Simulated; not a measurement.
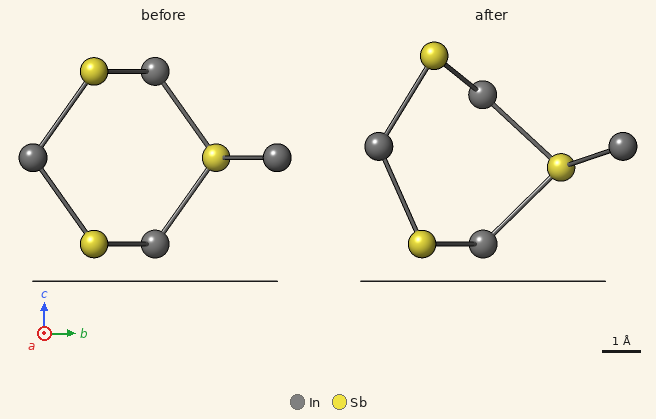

The structure of a slab of composition InSb (cut from the F-43m phase) before (left) and after (right) a constrained relaxation, at one scale.

The picture is a ball-and-stick view of the cell of the calculation, outlined in the plane, without the vacuum, seen along the a axis.

Case: clean slab, lower planes held. The slab is the (1 1 0) face of InSb. 4 atoms are held fixed.

Computed with DFT PBE+D3(BJ), scalar-relativistic, plane waves, PAW. Settings: plane-wave cutoff 420 eV; k-point mesh 2 × 3 × 1; occupations gaussian; smearing width 0.1 eV; no spin polarisation; dipole correction; atoms relaxed in a fixed cell; force threshold 0.03 eV/Å; at most 70 steps.

Q: Summarise the run.

A: The largest moves, 0.63 Å, are those of In atoms. By element the largest moves are In 0.63 Å, Sb 0.53 Å. The cell doesn't change. Some distances before and after: In–Sb 2.835 → 2.932 Å, In–Sb 2.835 → 2.903 Å, In–Sb 2.835 → 2.867 Å. Bond angles that change, for instance: In–Sb–In 109.5° → 85.7°, In–Sb–In 109.5° → 87.3°, Sb–In–Sb 109.5° → 93.1°. After 6 geometry steps the energy has fallen by 1.545 eV per cell of the calculation. The largest force component left free by the constraints goes from 0.84 to 0.018 eV/Å.

Cost: a run of the PBE+D3(BJ) relaxation behind this (12 atoms in its input) took 1.8 min (wall time) on 4 threads of Arm Neoverse V2, with a peak memory of 2.2 GiB. The command was `dft run input.yaml --threads 4 --pin off --max-ram 12288MiB --backend cpu --events-out ev --progress --plain --runs-dir out`. The host was shared with other jobs. The program was a development build.
